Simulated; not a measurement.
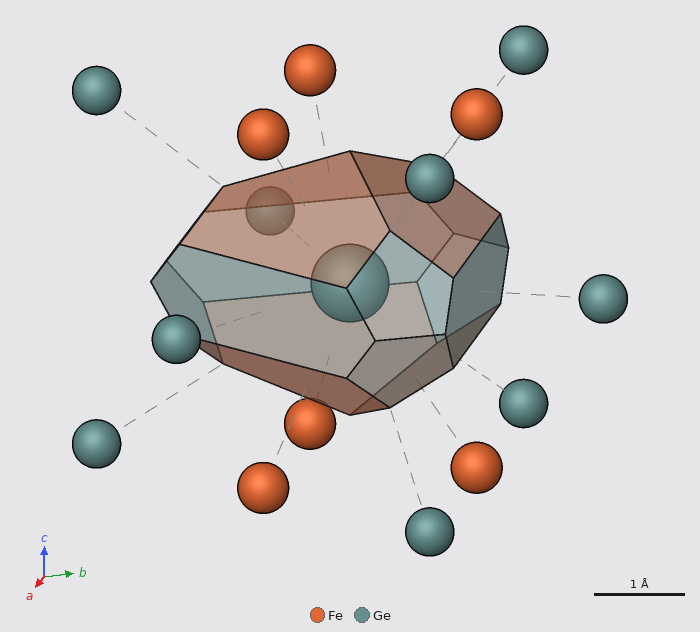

Voronoi cell (the region closer to this atom than to any other), computed from the atomic positions without radii. Central atom: Ge2 (2d) in FeGe; faces take the colour of the neighbour behind them. The structure is the input geometry of an electronic-structure calculation and need not be at equilibrium.

FeGe, space group P6/mmm (No. 191), a = 4.998 Å, b = 4.998 Å, c = 4.116 Å, α = 90.00°, β = 90.00°, γ = 120.00°

| site | Wyckoff | x | y | z |
| --- | --- | --- | --- | --- |
| Fe | 3f | 0.5000 | 0.0000 | 0.0000 |
| Ge1 | 1a | 0.0000 | 0.0000 | 0.0000 |
| Ge2 | 2d | 0.3333 | 0.6667 | 0.5000 |

What is the volume of this Voronoi cell?

16.5 Å³, against a mean of 14.8 Å³ per atom in this structure.

How many faces does the cell have, and of which kinds?

15 faces, index ⟨0,0,12,3⟩: the cell of a Frank–Kasper Z15 site.

Which neighbours share a face with the central atom?

6 Fe (65 % of the solid angle) and 9 Ge (35 % of the solid angle).
